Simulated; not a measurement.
# ZrSnTe (P4/nmm): equation of state, part 2 of 2

Earlier steps stand in the parts before.

## Step 8: Single point, PBEsol, 26.05 Å³/atom (volume scaled by 1.06)

Contents of input.yaml:

```yaml
crystal:
  lattice:
    - [4.177434548, 0.0, 0.0]
    - [0.0, 4.177434548, 0.0]
    - [0.0, 0.0, 8.9581516327]
  atoms:
    - { symbol: Te, position: [0.0, 0.5, 0.38058654] }
    - { symbol: Te, position: [0.5, 0.0, 0.61941346] }
    - { symbol: Sn, position: [0.5, 0.5, 0.0] }
    - { symbol: Sn, position: [0.0, 0.0, 0.0] }
    - { symbol: Zr, position: [0.0, 0.5, 0.73643463] }
    - { symbol: Zr, position: [0.5, 0.0, 0.26356537] }
hamiltonian:
  xc: pbesol
  pseudopotentials: { kind: paw }
kpoints:
  mp_grid: { grid: [7, 7, 3] }
scf:
  occupations: { method: fermi_dirac, width: 0.05 }
output:
  forces: true
  stress: true
  eigenvalues: true
  write_density: true
  write_potential: true
  elf: true
  volumetric_format: npy
```

Potentials or basis: built-in PAW.

On the command line:

```
> dft run input.yaml --threads 2 --pin off --max-ram 5632MiB --backend cpu --events-out ev --progress --plain --runs-dir out
```

Log:

```text
Warning: RAYON_NUM_THREADS=2 ignored (pool sized by the plan → 2); use --threads N
Engine: dft, aarch64-unknown-linux-gnu
Pseudopotentials: kind: paw
Pseudopotential: Te, paw, valence charge 16, recommended cutoff 420 eV (normal), Te.paw
Pseudopotential: Sn, paw, valence charge 14, recommended cutoff 420 eV (normal), Sn.paw
Pseudopotential: Zr, paw, valence charge 12, recommended cutoff 420 eV (normal), Zr.paw
Functional definition: PBEsol
  exchange = pbesol_x
  correlation = pbesol_c
Crystal: 6 atoms, lattice volume = 156.328 Å³
Basis set: ecut = 420 eV, 3037 PW (Γ), exchange–correlation on 60×60×120 points (8 copies of the dense FFT grid, shifted against one another)
Bands: 51, of which v1, the nominal top of the filled ones, is band 42 counted from 1 (41 counted from 0)
Symmetry: 16 space group operations
Space group: P4/nmm (ITA 129), of the structure as read, at distance tolerance 5.4e-5 Å
k-points: 20 of 147
Non-local potential: Te, projectors of the file, l = 0: 2, l = 1: 2, l = 2: 2, l = 3: 2
Non-local potential: Sn, projectors of the file, l = 0: 2, l = 1: 2, l = 2: 2, l = 3: 2
Non-local potential: Zr, projectors of the file, l = 0: 3, l = 1: 2, l = 2: 2, l = 3: 2
PAW form: soft (Blöchl's): semilocal exchange-correlation on the pseudo side does not see the compensation charge
PAW frozen core: Te, regenerated for the run's functional, and the local potential with it (the file was generated under x = pbe(κ = 0.804, μ = 0.2195149727645171), c = pbe(β = 0.06672455060314922))
PAW frozen core: Sn, regenerated for the run's functional, and the local potential with it (the file was generated under x = pbe(κ = 0.804, μ = 0.2195149727645171), c = pbe(β = 0.06672455060314922))
PAW frozen core: Zr, regenerated for the run's functional, and the local potential with it (the file was generated under x = pbe(κ = 0.804, μ = 0.2195149727645171), c = pbe(β = 0.06672455060314922))
PAW one-centre angular grid: Te, 590 points (default); XC on 64 Gauss nodes
PAW one-centre angular grid: Sn, 590 points (default); XC on 64 Gauss nodes
PAW one-centre angular grid: Zr, 590 points (default); XC on 64 Gauss nodes
Initial density: superposition of atomic densities (neutral atoms: chi_scale 0, normalization atom), corrected by the library's trained network
Initial wavefunctions: pseudopotential atomic-orbital guess
Functional: x = pbesol(κ = 0.804, μ = 0.12345679012345678), c = pbesol(β = 0.046)
SCF iter   1: F=—  HF=-33964.084943 eV  |F-HF|=—  |Δ(HF+E_count)|=         —  Δρ=3.77e-3  dr2=2.51e-2  ethr=1.77e-3  ⟨swp⟩=7.7  Hψ=4228  notcnv=0
preconditioner: auto → Kerker (q_TF=auto, 2.460 Å⁻¹)  [metal: Δε(μ)=0.099 eV  Ē_g=6.432 eV  σ=0.050 eV  W_gap=0.45  n_scr=38 (ndim 8)  ℏωp=15.7 eV  f_vac=0.000  D(μ)=1.19/eV (n_scr^D=2)]
SCF iter   2: F=—  HF=-33964.082260 eV  |F-HF|=—  |Δ(HF+E_count)|=   2.68e-3  Δρ=2.12e-3  dr2=1.16e-2  ethr=2.98e-5  ⟨swp⟩=2.8  Hψ=1858  notcnv=0  defer=3
SCF iter   3: F=—  HF=-33964.081634 eV  |F-HF|=—  |Δ(HF+E_count)|=   6.26e-4  Δρ=4.90e-4  dr2=2.20e-3  ethr=1.39e-5  ⟨swp⟩=2.5  Hψ=1326  notcnv=0  defer=3
SCF iter   4: F=—  HF=-33964.081363 eV  |F-HF|=—  |Δ(HF+E_count)|=   2.71e-4  Δρ=1.80e-4  dr2=1.78e-4  ethr=2.62e-6  ⟨swp⟩=2.0  Hψ=1180  notcnv=0  defer=3
SCF iter   5: F=—  HF=-33964.081348 eV  |F-HF|=—  |Δ(HF+E_count)|=   1.46e-5  Δρ=6.62e-5  dr2=2.56e-5  ethr=2.12e-7  ⟨swp⟩=2.2  Hψ=1441  notcnv=0  defer=3
SCF iter   6: F=—  HF=-33964.081341 eV  |F-HF|=—  |Δ(HF+E_count)|=   6.95e-6  Δρ=2.38e-5  dr2=1.74e-6  ethr=3.05e-8  ⟨swp⟩=2.0  Hψ=1216  notcnv=0  defer=3
SCF iter   7: F=—  HF=-33964.081341 eV  |F-HF|=—  |Δ(HF+E_count)|=   9.14e-8  Δρ=5.62e-6  dr2=1.03e-7  ethr=2.07e-9  ⟨swp⟩=2.0  Hψ=1217  notcnv=0  defer=3
SCF iter   8: F=-33964.081341 eV  HF=-33964.081341 eV  |F-HF|=8.08e-10  |Δ(HF+E_count)|=   1.58e-9  Δρ=1.42e-6  dr2=5.48e-9  ethr=1.19e-10  ⟨swp⟩=12.8  Hψ=6938  notcnv=0
SCF 1 converged in 8 iterations: F = -33964.081341 eV  dr2 = 5.48e-9
SCF converged after 8 iterations
Free energy (F): -33964.081341 eV
Harris-Foulkes:  -33964.081341 eV  (|F-HF|=8.08e-10)
Internal energy: -33964.071229 eV  (E = F + TS)
E sigma→0 (E₀):  -33964.076285 eV
Entropy (-TS):   -0.010112 eV (-1.685 meV/atom)
Fermi energy:    12.260200 eV
--- Per-component energies (eV) ---
  E_band       = -806.974926
  E_kinetic    = 1397.303839
  E_local      = -5103.071610  (includes V_loc(G=0)·N_el)
  E_nonlocal   = -512.378007
  E_hartree    = 2916.748549
  E_xc         = -1324.595620
  E_vxc        = -781.403031  (∫ρ·V_xc dr)
  E_paw        = -23104.562614  (= ΣΔE_a)
  E_vpaw       = -1640.922734  (= ΣTr[D̂ρ^β])
  E_aug_tail   = -0.000364  (compensation charges beyond the density's cutoff)
  E_ewald      = -8235.166153
  E_core_change = 1.650751  (= ΣΔE_core)
  E_smearing   = -0.010112  (= −TS)
  E_closure    = -0.000000  (closes the sum)
  Σ components = -33964.081341   (vs F -33964.081341, Δ=0.00e0)
--- Forces (eV/Å), atoms counted from 1 ---
  atom   1  Te     0.00000000     0.00000000     0.00667163
  atom   2  Te     0.00000000     0.00000000    -0.00667163
  atom   3  Sn     0.00000000     0.00000000     0.00000000
  atom   4  Sn     0.00000000     0.00000000     0.00000000
  atom   5  Zr     0.00000000     0.00000000     0.03342833
  atom   6  Zr     0.00000000     0.00000000    -0.03342833
  max |Σ_I F_I| component: 0.00e0 eV/Å
--- Stress (GPa, compression-positive) ---
       -7.260547       0.000000       0.000000
        0.000000      -7.260547       0.000000
        0.000000       0.000000      -7.170077
  P = ⅓ Tr σ = -7.2304 GPa (-72.304 kbar)
--- Band table (eV; the first three rows and the last of 20) ---
  k-point 0: bands = ["-37.6356", "-37.6355", "-24.8935", "-24.8862", "-24.8838", "-24.8798", "-24.8751", "-24.8751", "-24.8718", "-24.8676", "-24.8676", "-24.8670", "-15.6716", "-15.6716", "-15.6711", "-15.6711", "-15.5968", "-15.5864", "-9.4449", "-9.2557", "-9.1175", "-9.0646", "-9.0646", "-8.9106", "-8.9101", "-8.9101", "-8.8447", "-8.7377", "-0.4431", "1.0385", "1.9246", "7.8856", "7.9476", "8.8525", "9.1706", "9.1706", "9.9073", "9.9073", "10.5826", "11.1057", "11.1057", "11.7645", "12.1986", "12.4019", "12.8049", "12.8796", "13.0157", "13.0157", "14.3451", "15.1398", "15.1398"]
  k-point 1: bands = ["-37.6356", "-37.6355", "-24.8935", "-24.8862", "-24.8838", "-24.8798", "-24.8751", "-24.8751", "-24.8718", "-24.8676", "-24.8676", "-24.8670", "-15.6722", "-15.6722", "-15.6705", "-15.6705", "-15.5952", "-15.5880", "-9.4449", "-9.2557", "-9.1175", "-9.0646", "-9.0646", "-8.9106", "-8.9101", "-8.9101", "-8.8447", "-8.7377", "-0.3952", "0.8599", "2.0812", "7.2016", "8.8738", "9.1535", "9.1757", "9.1757", "9.8762", "9.8762", "10.4536", "10.7188", "11.1242", "11.1242", "12.4514", "12.6483", "12.8090", "12.8751", "13.1913", "13.1913", "14.2625", "14.8176", "14.8176"]
  k-point 2: bands = ["-37.6354", "-37.6353", "-24.8935", "-24.8871", "-24.8833", "-24.8797", "-24.8748", "-24.8744", "-24.8714", "-24.8681", "-24.8678", "-24.8670", "-15.6790", "-15.6787", "-15.6705", "-15.6701", "-15.5956", "-15.5862", "-9.4131", "-9.2364", "-9.1021", "-9.0578", "-9.0570", "-8.9251", "-8.9188", "-8.9178", "-8.8564", "-8.7765", "-0.3148", "1.0721", "2.0825", "7.4493", "7.6831", "8.0601", "9.1883", "9.2854", "9.9165", "10.0533", "10.6251", "10.7094", "11.1922", "11.7346", "12.5257", "12.6371", "12.7408", "12.9009", "13.0173", "13.6862", "14.8052", "14.8201", "15.1496"]
  k-point 19: bands = ["-37.6331", "-37.6331", "-24.8912", "-24.8908", "-24.8786", "-24.8784", "-24.8765", "-24.8760", "-24.8683", "-24.8679", "-24.8674", "-24.8673", "-15.7029", "-15.7027", "-15.7013", "-15.7010", "-15.5844", "-15.5840", "-9.2574", "-9.2293", "-9.0849", "-9.0774", "-9.0646", "-9.0473", "-8.9039", "-8.8961", "-8.8499", "-8.8297", "0.8981", "0.9916", "4.7632", "5.3707", "6.9473", "7.1635", "7.5489", "7.8694", "8.9728", "9.3920", "9.4069", "9.6423", "10.3075", "10.4028", "13.4672", "13.5364", "13.7453", "13.8056", "13.8418", "14.1128", "14.4454", "14.7090", "15.3384"]
```

rho_z.tsv:

```text
# z_ang	rho[e/angstrom^3]
# format = dft-planar-average/11
# lattice	4.177434548	0.000000000	0.000000000
# lattice	0.000000000	4.177434548	0.000000000
# lattice	0.000000000	0.000000000	8.958151633
# sites	6
# site	52	0.000000000	2.088717274	3.409351935
# site	52	2.088717274	0.000000000	5.548799698
# site	50	2.088717274	2.088717274	0.000000000
# site	50	0.000000000	0.000000000	0.000000000
# site	40	0.000000000	2.088717274	6.597093083
# site	40	2.088717274	0.000000000	2.361058550
0.000000	1.507947e0
0.149303	1.382315e0
0.298605	1.078020e0
0.447908	7.437294e-1
0.597210	4.860512e-1
0.746513	3.268961e-1
[... 52 lines left out ...]
8.659547	1.078020e0
8.808849	1.382315e0
```

v_z.tsv:

```text
# z_ang	v_es[eV]	v_tot[eV]
# format = dft-planar-average/11
# xc	pbesol
# density_cutoff_ev	1680
# datasets	Te=:simpson_from_first_knot:soft:shift=-1325009	Sn=:simpson_from_first_knot:soft:shift=-491537	Zr=:simpson_from_first_knot:soft:shift=-755746
# lattice	4.177434548	0.000000000	0.000000000
# lattice	0.000000000	4.177434548	0.000000000
# lattice	0.000000000	0.000000000	8.958151633
# sites	6
# site	52	0.000000000	2.088717274	3.409351935
# site	52	2.088717274	0.000000000	5.548799698
# site	50	2.088717274	2.088717274	0.000000000
# site	50	0.000000000	0.000000000	0.000000000
# site	40	0.000000000	2.088717274	6.597093083
# site	40	2.088717274	0.000000000	2.361058550
0.000000	9.283262e0	-5.727051e0
0.149303	8.834550e0	-5.873087e0
0.298605	7.781157e0	-6.101849e0
0.447908	6.839268e0	-5.899922e0
0.597210	6.735475e0	-4.801031e0
0.746513	7.774624e0	-2.724680e0
[... 52 lines left out ...]
8.659547	7.781157e0	-6.101849e0
8.808849	8.834550e0	-5.873087e0
```

Wall time 8.8 s (2 threads of Arm Neoverse V1, shared host); peak memory 0.52 GiB.

What came out:

- Free energy: -33964.0813 eV
- Pressure: -7.2 GPa
- Largest force: 0.033 eV/Å
- Band gap on the k mesh: none (metal or under the smearing width)

## Step 9: Equation of state, PBEsol

Potentials or basis: built-in PAW.

No new run: the results of the series are fitted here.

What came out:

```yaml
Equilibrium_volume: 23.67 Å³/atom
Bulk_modulus_at_fixed_shape_and_positions: 94 GPa
Pressure_derivative_of_the_bulk_modulus: 4.6
```

Energy against volume, from the lowest point:
| volume (Å³/atom) | energy (meV/atom) |
| --- | --- |
| 23.105 | 4.01 |
| 23.597 | 0.00 |
| 24.088 | 2.06 |
| 24.580 | 9.54 |
| 25.072 | 21.83 |
| 25.563 | 38.42 |
| 26.055 | 58.83 |

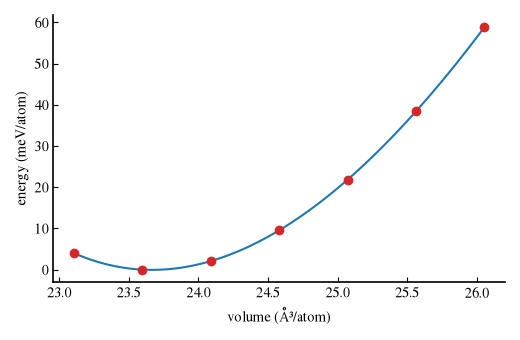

Energy against volume with the fitted curve.

Caveat: the cell was scaled at fixed shape and fractional positions, which overstates the stiffness of a crystal with free parameters, most of all of layers and chains. The run has no spin-orbit coupling, so splittings on Te are missing.
